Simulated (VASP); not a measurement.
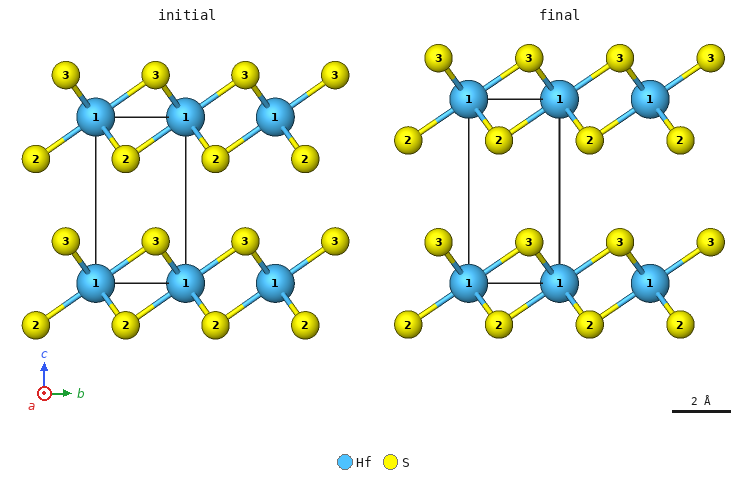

The structure of crystalline HfS₂ (set up in P-3m1) before (left) and after (right) a relaxation, at one scale.

Style: ball-and-stick. Shown: the cell of the calculation, repeated 1 × 2 × 1 with one cell outlined, along the a axis.

The run lets cell and atoms move.

Theory: Kohn-Sham DFT of a periodic cell, HSE06, VASP PAW PBE potentials, recommended in VASP 6.6.1.

Input
```
PREC = Accurate ; ENCUT = 520
EDIFF = 1E-6 ; ISMEAR = 0
SIGMA = 0.03 ; LREAL = F
LASPH = T ; NELM = 80
ALGO = Normal ; ISIF = 3
LWAVE = F ; LCHARG = F
GGA = PE ; LHFCALC = T
HFSCREEN = 0.2 ; PRECFOCK = Fast
IBRION = 2 ; NSW = 25
EDIFFG = -0.01 ; KPAR = 4
ISTART = 1
```

Run as
```bash
cat potpaw_PBE.64/Hf_pv/POTCAR potpaw_PBE.64/S/POTCAR > POTCAR
cp INCAR.step1 INCAR
mpirun -np 4 vasp_std > vasp.out
cp INCAR.step2 INCAR
mpirun -np 4 vasp_std > vasp.out
```

### What changed between the two?

The relaxation stopped without meeting its thresholds, so the last structure isn't shown to be converged. The largest moves relative to the cell, 0.18 Å, are those of S2 and S3. S3 goes along −c. Hf stays in place. Cell: a = b 3.597 → 3.634 Å (+1.0 %), c 5.770 → 6.386 Å (+10.7 %). Volume +13.0 %. The space group stays P-3m1 (No. 164). After 24 geometry steps the energy has fallen by 59.0 meV per cell of the calculation. The largest force component goes from 0.29 to 0.0009 eV/Å. Pressure: 1.17 GPa at the start and 0.03 GPa at the end. The volume changes by over a tenth within one run on a fixed set of plane waves, so the end point should be relaxed again from the new cell.

Limits of the set-up: without a dispersion correction the spacing of layers or molecules that only dispersion holds together is unreliable.

Cost: the HSE06 cell relaxation behind this (3 atoms in its input) lasted 67 min of wall time on 4 MPI ranks of AMD EPYC 9R14 (Zen 4). The host was shared with other jobs.
